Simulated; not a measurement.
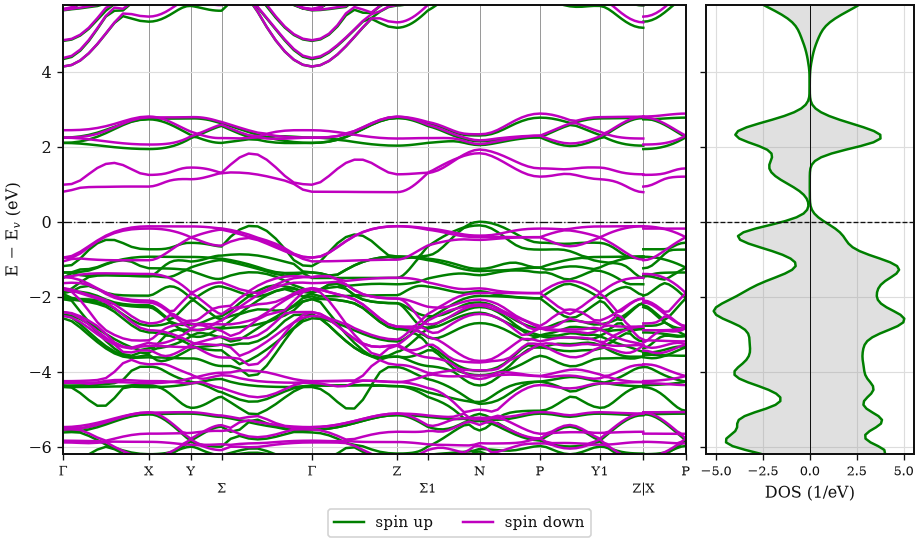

Band structure and density of states. Energies are counted from the top of the valence band. Spin-down states are drawn negative. The DOS curve is built from the levels of the k mesh with Gaussians 0.55 eV wide, which also blur the band edges; ripples of that width can come from the mesh.

Which of these calculations gave it?
A. Ga$_{2}$AsP (ordered alloy on wurtzite lattice), space group Cm (No. 8), 8 atoms in the primitive cell, relaxed with r2SCAN (a = 7.56 Å, b = 7.56 Å, c = 6.78 Å, α = 116.71°, β = 116.71°, γ = 30.06°); PBE
B. Sr$_{2}$NiWO$_{6}$, space group I4/m, 10 atoms in the primitive cell (a = 5.557 Å, c = 7.913 Å (tetragonal axes)); PBEsol
C. Ti$_{2}$CN, space group R-3m, 4 atoms in the primitive cell (a = 3.027 Å, c = 14.867 Å (hexagonal axes)); PBEsol+U

B. The bands leave a gap. The gap along this path is 0.79 eV and indirect, from the valence-band top at N to the conduction-band bottom at Z; the smallest direct gap within one spin is 0.91 eV, at Z. The top filled level has spin up and the bottom empty one spin down. A body-centred tetragonal lattice: the path Γ–X–Y–Σ–Γ–Z–Σ1–N–P–Y1–Z|X–P runs through the special points of its Brillouin zone. The two spin channels differ: the cell has a net moment of 2.0 μB, with spin up in the majority.

Level of theory: PBEsol, built-in PAW, collinear spin, ferromagnetic start, no spin-orbit coupling, 7×7×7 k mesh, 420 eV cutoff, Fermi-Dirac smearing of 0.05 eV.

The run ends ferromagnetic, with 2.00 μB a cell. A cell with one magnetic atom can't hold antiferromagnetic order, which such compounds often take. Spin-orbit coupling is left out, which matters for W. The PAW data sets were made with another functional. LDA, GGA and most meta-GGA functionals understate gaps. The cell is at −3 GPa in this functional. In reduced coordinates of the cell that was run, X is (0, 0, 0.5), Y is (−0.247, 0.247, 0.5), Σ is (−0.373, 0.373, 0.373), Z is (0.5, 0.5, −0.5), Σ1 is (0.373, 0.627, −0.373), N is (0, 0.5, 0), P is (0.25, 0.25, 0.25) and Y1 is (0.5, 0.5, −0.247).

Time and hardware: 3 timed runs behind this (inputs of 4 to 10 atoms) took 11 to 60 s of wall time each, on 2 to 4 threads of Arm Neoverse V1 or Arm Neoverse V2. Among them: PBE band structure (8 atoms), 34 s on 4 threads; PBEsol band structure (10 atoms), 60 s on 4 threads. Launch command of the longest: `dft run input.yaml --threads 4 --pin off --max-ram 11264MiB --backend cpu --events-out ev --progress --plain --runs-dir out`. This isn't a like-for-like benchmark. The hosts were shared, and the program was a development build.
